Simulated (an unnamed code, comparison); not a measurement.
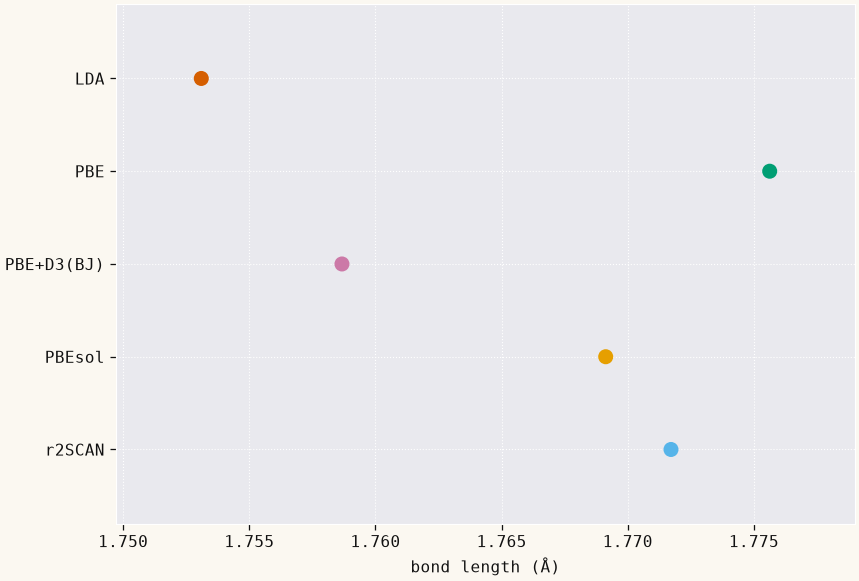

The plot gives the distance B–B of MgB₂ (hexagonal AlB2-type), space group P6/mmm (No. 191) by several levels of theory; the measured value is left out.

How it was computed, with the unnamed code: density functional and related methods for the ideal system with static nuclei, beside a published experiment.

- measurement temperature: 300 K

The measurement: single-crystal x-ray diffraction; crystal grown from 11B powder in Mg flux.

Settings: LDA: 420 eV, k mesh 15×15×12, own relaxed cell; PBE: 420 eV, k mesh 15×15×12, own relaxed cell; PBE+D3(BJ): 420 eV, k mesh 15×15×12, own relaxed cell; PBEsol: 420 eV, k mesh 15×15×12, own relaxed cell; r2SCAN: 500 eV, k mesh 15×15×12, own relaxed cell.

> Where does the measured value lie?

The measured value is 1.781 ± 0.001 Å. Nearest: PBE. From nearest to farthest: PBE 1.776 (−0.3 %); r2SCAN 1.772 (−0.5 %); PBEsol 1.769 (−0.7 %); PBE+D3(BJ) 1.759 (−1.3 %); LDA 1.753 (−1.6 %) (values in Å). All levels lie below the measurement.

Caveats: about the measurement and the calculation: same nearest B–B distance within the honeycomb layer; measured at 300 K, computed with static nuclei; runs made as convergence tests (coarser mesh, lower cutoff, thinner slab) are left out here.

Notes kept with the whole set of runs made for this paper; some concern runs or levels that aren't shown here:
- Warning in the output of PBE, cutoff lowered to 240 eV probe on 6×6×6, PBE, cutoff lowered to 240 eV relax on 15×15×12, PBE, cutoff lowered to 240 eV tightm on 15×15×12: Warning: basis.ecutwfc = 240 eV is below the records' recommended 420 eV, and the density's cutoff is lower with it unless basis.ecutrho_ratio is high enough to keep the records' density cutoff: compare with a run at a higher cutoff
- The levels marked 'coarse k mesh' or 'cutoff lowered' are unconverged on purpose, to show what the saving costs.
- The runs used are flagged as follows: the cutoff lies below the one recommended for the datasets (PBE, cutoff lowered to 240 eV probe on 6×6×6, PBE, cutoff lowered to 240 eV relax on 15×15×12, PBE, cutoff lowered to 240 eV tightm on 15×15×12).
- The levels differ in their occupations: smearing of 0.15 eV for PBE, coarse k mesh, PBE, cutoff lowered to 240 eV, LDA, PBE, PBEsol, r2SCAN; smearing of 0.1 eV for PBE+D3(BJ).

Wall times with 3 atoms in the input, where recorded: PBE single point (2 runs), 0.43 to 0.48 s each; LDA single point, 0.71 s; PBE cell relaxation (5 runs), 1.4 to 14 s each; PBE+D3(BJ) cell relaxation, 9.6 s; PBEsol cell relaxation, 10 s; r2SCAN cell relaxation, 19 s; LDA cell relaxation (2 runs), 16 to 25 s each. They ran on one thread of Intel Xeon 6975P-C (Granite Rapids) or Intel Xeon Platinum 8559C (Emerald Rapids), where recorded. Launch command: `dft run input.yaml --threads 1 --pin off --max-ram 2560MiB --backend cpu --events-out ev --progress --plain --runs-dir out`. This isn't a like-for-like benchmark. Some hosts were shared with other jobs. The unnamed code was a development build.
